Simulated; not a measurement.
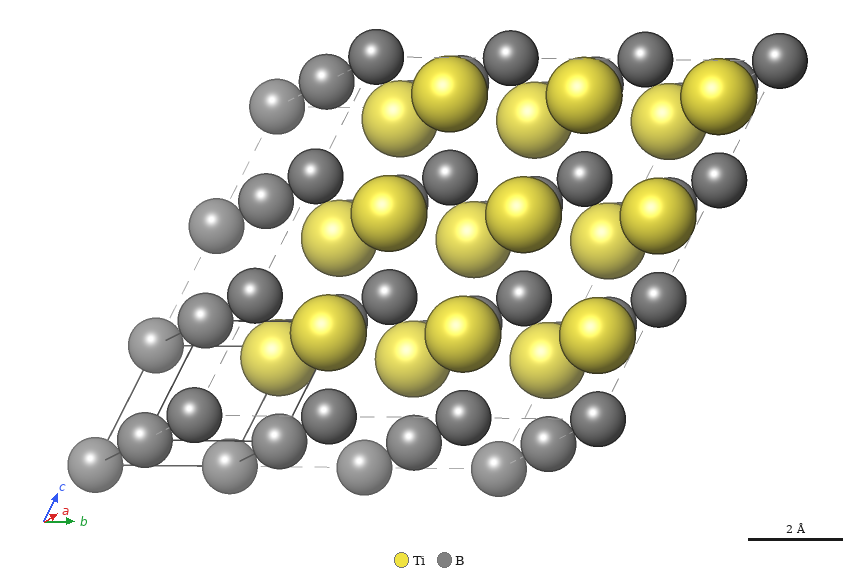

This spheres-only model is shown from a general direction. The picture spans 2×3×3 cells, one simulation cell being drawn with solid lines.

Input for the calculation:
```yaml
crystal:
  lattice:
    - [-0.1004473577, 2.0519960225, 2.0519960225]
    - [2.0519960225, -0.1004473577, 2.0519960225]
    - [2.0519960225, 2.0519960225, -0.1004473577]
  atoms:
    - { symbol: Ti, position: [0.75, 0.75, 0.75] }
    - { symbol: B, position: [0.0, 0.0, 0.0] }
basis:
  ecutwfc: 420
kpoints:
  mp_grid: { grid: [22, 22, 22] }
hamiltonian:
  xc: pbesol
scf:
  occupations: { method: gaussian, width: 0.15 }
output:
  forces: true
  stress: true
  eigenvalues: true
  write_density: true
  write_potential: true
  elf: true
  volumetric_format: npy
```
Run as:
```sh
dft run input.yaml --threads 1 --pin off --max-ram 2560MiB --backend cpu --events-out ev --progress --plain --runs-dir out
```

Method used: DFT PBEsol, scalar-relativistic, plane waves, PAW. It ran with 420 eV cutoff, a 22×22×22 sampling of the Brillouin zone, Gaussian smearing of 0.15 eV, no spin polarisation.

**Classify it as metallic or gapped, with the value.**

No gap: in this calculation bands cross the Fermi level.

**How far is the cell from zero pressure?**

The computed pressure is 113.9 GPa (compressed: it would expand).

Its origin is a structure as deposited in the Crystallography Open Database. The cell was then strained or its atoms displaced on purpose. A calculation with the program used it as input.

At this level of theory the run's own cell isn't at rest (compressed, at 114 GPa and forces up to 2.9 eV/Å), so its distances can differ from those at equilibrium, the more so the softer the solid.

The PBEsol single point behind this (2 atoms in its input) needed 56 s on one thread of Arm Neoverse N1, with a peak memory of 0.55 GiB. The host was shared, and the program was a development build.
